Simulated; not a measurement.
Run report: Cd, geometry relaxation (part 2 of 2)

Cd (2 atoms in the cell); DFT r2SCAN, scalar-relativistic, plane waves, PAW, no spin polarisation; cutoff 500 eV, 24×24×10 k-mesh, Gaussian smearing of 0.1 eV. The structure derives from an entry of the Crystallography Open Database. It belongs to a series of runs on one base structure; here: biaxial strain in the a-b plane, c and atoms relaxed: -6.0 %.

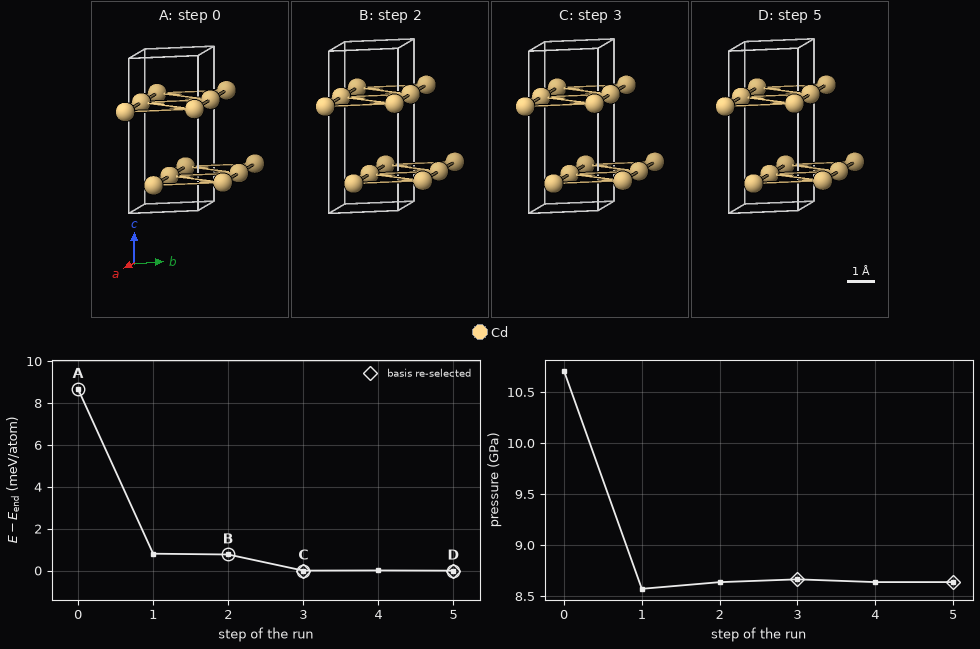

Figure 1. Frames of the relaxation (ball-and-stick view of the cell of the calculation, repeated 3 × 2 × 1, seen slightly off an axis) above the curves, on which the letters mark them (the first geometry is step 0 here and step 1 in the log).

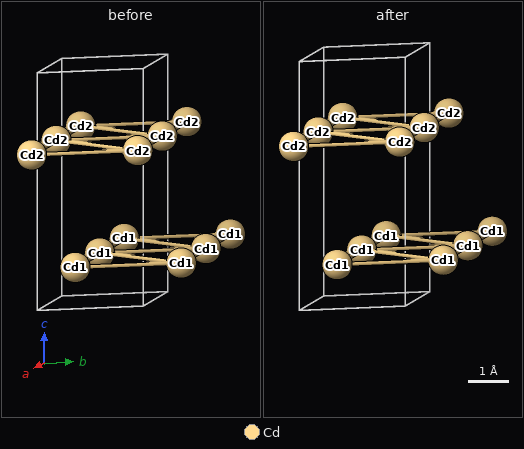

Figure 2. Before (left) and after (right) the relaxation, at one scale (ball-and-stick view of the cell of the calculation, repeated 3 × 2 × 1, seen slightly off an axis). No atom moves by more than 0.005 Å relative to the cell. The volume changes by +4.8 %, with a = b stay at 2.784 Å, c 6.006 → 6.292 Å (+4.8 %). The space group stays P6_3/mmc (No. 194). Over 3 geometry steps the energy falls by 8.7 meV per atom. All forces vanish by symmetry, so only the cell relaxes. Pressure: 10.71 GPa at the start and 8.64 GPa at the end. The energy change given includes the shifts at the re-selections in mid-walk, which come without any move. A last SCF at the same geometry on a re-selected plane-wave basis shifts the energy by next to nothing (0.0 meV per atom). (Atoms are counted from 1 in the order of the input.)

```
basis re-selected at this cell: Δ(F+E_penalty+E_count) = -2.006e-5 eV, ΔP = +0.000 GPa vs the last step (what re-selecting the basis moved, of the pressure what is left beyond the Pulay correction that the steps carried, after the strain that the cell walked since its last selection, with what the two solves' SCF thresholds leave and, on support functions, any second-order correction that the steps lacked; it is no measure of the basis error at this ecutwfc). This SCF's stress stands 3.60e-3 GPa from its target on what of the cell is left free (relax.cell.stress_tol is 1.50e-2 GPa) and its largest allowed force component is 3.01e-17 eV/Å (relax.f_tol is 8.00e-3 eV/Å): within both
SCF converged after 5 iterations
Free energy (F): -16536.182545 eV
Harris-Foulkes:  -16536.182545 eV  (|F-HF|=0.00e0)
Internal energy: -16536.180707 eV  (E = F + TS)
E sigma→0 (E₀):  -16536.181626 eV
Entropy (-TS):   -0.001838 eV (-0.919 meV/atom)
Fermi energy:    15.008712 eV
--- Per-component energies (eV) ---
  E_band       = -828.363216
  E_kinetic    = 1013.158636
  E_local      = -6014.578106  (includes V_loc(G=0)·N_el)
  E_nonlocal   = 64.517317
  E_hartree    = 2842.136561
  E_xc         = -339.443925
  E_vxc        = -496.560740  (∫ρ·V_xc dr)
  E_paw        = -8207.359555  (= ΣΔE_a)
  E_vpaw       = -1114.528287  (= ΣTr[D̂ρ^β])
  E_aug_tail   = 0.000011  (compensation charges beyond the density's cutoff)
  E_vtau       = 35.354852  (kinetic-family band-sum trace: ∫τ·v_τ [+ j·A + Jᵃ·Aᵃ] dr)
  E_ewald      = -5893.482105
  E_core_change = -1.129541  (= ΣΔE_core)
  E_smearing   = -0.001838  (= −TS)
  E_closure    = 0.000000  (closes the sum)
  Σ components = -16536.182545   (vs F -16536.182545, Δ=0.00e0)
--- Forces (eV/Å), atoms counted from 1 ---
  atom   1  Cd    -0.00000000    -0.00000000    -0.00000000
  atom   2  Cd     0.00000000     0.00000000     0.00000000
  max |Σ_I F_I| component: 1.85e-17 eV/Å
--- Stress (GPa, compression-positive) ---
       12.956991      -0.000000       0.000000
       -0.000000      12.956991      -0.000000
        0.000000      -0.000000       0.003596
  P = ⅓ Tr σ = 8.6392 GPa (86.392 kbar)
--- Band table (eV; the first three rows and the last of 366) ---
  k-point 0: bands = ["-91.2034", "-91.2031", "-51.3376", "-51.3298", "-51.2651", "-51.2651", "-51.2646", "-51.2646", "4.0996", "4.1833", "5.0703", "5.0703", "5.0891", "5.0891", "5.9138", "6.0068", "6.0068", "6.0974", "6.0974", "10.0463", "11.4566", "21.5678", "26.6976", "30.6946"]
  k-point 1: bands = ["-91.2034", "-91.2031", "-51.3374", "-51.3300", "-51.2651", "-51.2651", "-51.2647", "-51.2647", "4.1017", "4.1814", "5.0706", "5.0706", "5.0885", "5.0885", "5.9624", "6.0091", "6.0091", "6.0953", "6.0953", "9.6241", "11.9596", "21.1316", "27.1689", "30.7029"]
  k-point 2: bands = ["-91.2034", "-91.2031", "-51.3368", "-51.3305", "-51.2651", "-51.2651", "-51.2647", "-51.2647", "4.1078", "4.1758", "5.0716", "5.0716", "5.0868", "5.0868", "6.0159", "6.0159", "6.0892", "6.0892", "6.1082", "8.9259", "12.8996", "20.1215", "28.2814", "30.7318"]
  k-point 365: bands = ["-91.1888", "-91.1888", "-51.3564", "-51.3564", "-51.3562", "-51.3562", "-51.3170", "-51.3170", "5.0943", "5.0943", "5.1384", "5.1384", "5.2818", "5.2818", "5.3511", "5.3511", "5.9139", "5.9139", "17.1211", "17.1211", "17.6114", "17.6114", "18.0238", "18.0238"]
--- Relaxed structure (4 steps of the walk, 4 accepted, 2 SCFs on fresh bases) ---
  F+E_penalty+E_count = -16536.18254522 eV   max|allowed force component| = 3.007e-17 eV/Å   (the final SCF, on the basis selected at the relaxed cell)
  cell:  # Å, volume = 42.2362 Å³
    - [2.7840769726714356, -2.88674950020767e-11, 5.2125206049900976e-34]
    - [-1.3920384863107178, 2.4110813844391714, -1.7954456191589423e-33]
    - [1.1244275855306831e-33, -3.8230537908043214e-33, 6.292046258111048]
  atoms:
    - { symbol: Cd, position: [0.33333333333333337, 0.6666666666666667, 0.25000000000000006] }
    - { symbol: Cd, position: [0.6666666666666667, 0.33333333333333337, 0.7500000000000003] }
```

Trajectory as extended XYZ (Å, eV, eV/Å), 6 frames, from step=1 to step=6
```
2
Lattice="2.7841 0.0000 0.0000 -1.3920 2.4111 0.0000 0.0000 0.0000 6.0057" Properties=species:S:1:pos:R:3:forces:R:3 step=1 energy=-16536.16519 pressure_GPa=10.71
Cd    0.0000    1.6074    1.5014    0.0000   0.0000   0.0000
Cd    1.3920    0.8037    4.5043    0.0000   0.0000   0.0000
2
Lattice="2.7841 0.0000 0.0000 -1.3920 2.4111 0.0000 0.0000 0.0000 6.2985" Properties=species:S:1:pos:R:3:forces:R:3 step=2 energy=-16536.18093 pressure_GPa=8.57
Cd    0.0000    1.6074    1.5746    0.0000   0.0000   0.0000
Cd    1.3920    0.8037    4.7239    0.0000   0.0000   0.0000
2
Lattice="2.7841 0.0000 0.0000 -1.3920 2.4111 0.0000 0.0000 0.0000 6.2874" Properties=species:S:1:pos:R:3:forces:R:3 step=3 energy=-16536.18100 pressure_GPa=8.64
Cd    0.0000    1.6074    1.5719    0.0000   0.0000   0.0000
Cd    1.3920    0.8037    4.7156    0.0000   0.0000   0.0000
2
Lattice="2.7841 0.0000 0.0000 -1.3920 2.4111 0.0000 0.0000 0.0000 6.2874" Properties=species:S:1:pos:R:3:forces:R:3 step=4 energy=-16536.18254 pressure_GPa=8.67
Cd    0.0000    1.6074    1.5719    0.0000   0.0000   0.0000
Cd    1.3920    0.8037    4.7156    0.0000   0.0000   0.0000
2
Lattice="2.7841 0.0000 0.0000 -1.3920 2.4111 0.0000 0.0000 0.0000 6.2920" Properties=species:S:1:pos:R:3:forces:R:3 step=5 energy=-16536.18253 pressure_GPa=8.64
Cd    0.0000    1.6074    1.5730    0.0000   0.0000   0.0000
Cd    1.3920    0.8037    4.7190    0.0000   0.0000   0.0000
2
Lattice="2.7841 0.0000 0.0000 -1.3920 2.4111 0.0000 0.0000 0.0000 6.2920" Properties=species:S:1:pos:R:3:forces:R:3 step=6 energy=-16536.18254 pressure_GPa=8.64
Cd    0.0000    1.6074    1.5730    0.0000   0.0000   0.0000
Cd    1.3920    0.8037    4.7190    0.0000   0.0000   0.0000
```

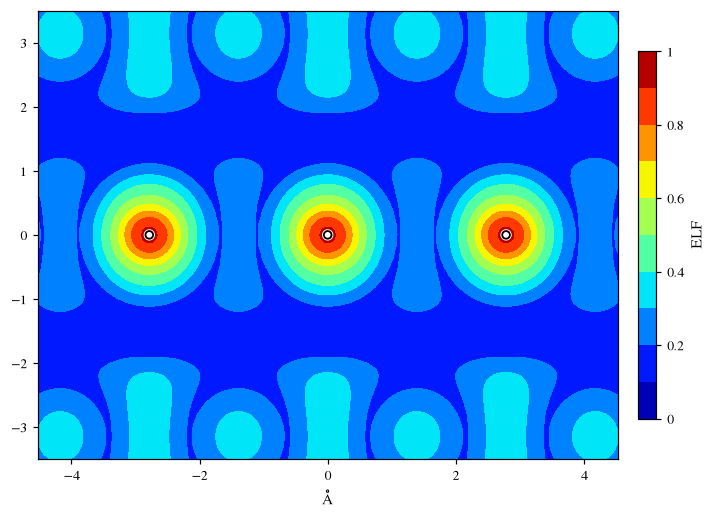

Figure 3. ELF on the (010) plane of the conventional cell. Circles mark the nuclei in the plane (Cd). The section cuts through Cd sites. Cd–Cd (2.78 Å): the ELF is about 0.25 at the midpoint (no shared electron pair). The strong features right at Cd lie inside the PAW spheres (semicore, d or f shells) and say nothing about bonding. The plotted fields are those of the smooth pseudo-waves, so they aren't physical inside the PAW spheres.

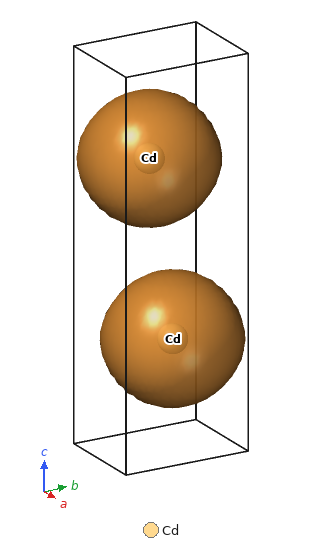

Figure 4. Isosurface of the valence electron density at 0.4 e/Å³ (orange), seen slightly off an axis. Sticks mark near contacts. The outline is the cell set on symmetry axes. At this value the density breaks into separate islands; it holds about 85 % of the electrons treated as valence (semicore included). It is pinched off along the Cd–Cd (2.78 Å) contacts. On the grid the lowest density along these lines, outside the cores, is 0.28 e/Å³ (Cd–Cd, 2.78 Å).

The run was set up as follows.

Input file
```yaml
crystal:
  lattice:
    - [2.7840769727, 0.0, 0.0]
    - [-1.3920384863, 2.4110813844, 0.0]
    - [0.0, 0.0, 6.0057181269]
  atoms:
    - { symbol: Cd, position: [0.3333333333, 0.6666666667, 0.25] }
    - { symbol: Cd, position: [0.6666666667, 0.3333333333, 0.75] }
basis:
  ecutwfc: 500
kpoints:
  mp_grid: { grid: [24, 24, 10] }
hamiltonian:
  xc: r2scan
scf:
  occupations: { method: gaussian, width: 0.1 }
output:
  forces: true
  stress: true
  eigenvalues: true
  write_density: true
  write_potential: true
  elf: true
  volumetric_format: npy
relax:
  adjacent_minimum: "off"
  f_tol: 0.008
  max_steps: 40
  cell: { stress_tol: 0.015, fix: [a, b, gamma] }
```

Run as:
```bash
dft run input.yaml --threads 1 --pin off --max-ram 2560MiB --backend cpu --events-out ev --progress --plain --runs-dir out
```

Key numbers

```csv
quantity,value
outcome,converged
space group (tolerance 0.01 Å),P6₃/mmc (194)
electrons treated,40
free energy,−16536.1825 eV
Fermi energy,15.009 eV
gap on the k-point mesh,none (metallic)
pressure,8.64 GPa
final volume,42.24 Å³
largest force (length of the vector) at the end,under 0.001 eV/Å
final cell,"a = 2.784 Å, b = 2.784 Å, c = 6.292 Å, α = 90.00°, β = 90.00°, γ = 120.00°"
hardware,"1 thread of Arm Neoverse V2, 24 GiB of memory available, shared host"
wall time,3.4 min
peak memory,0.72 GiB
```
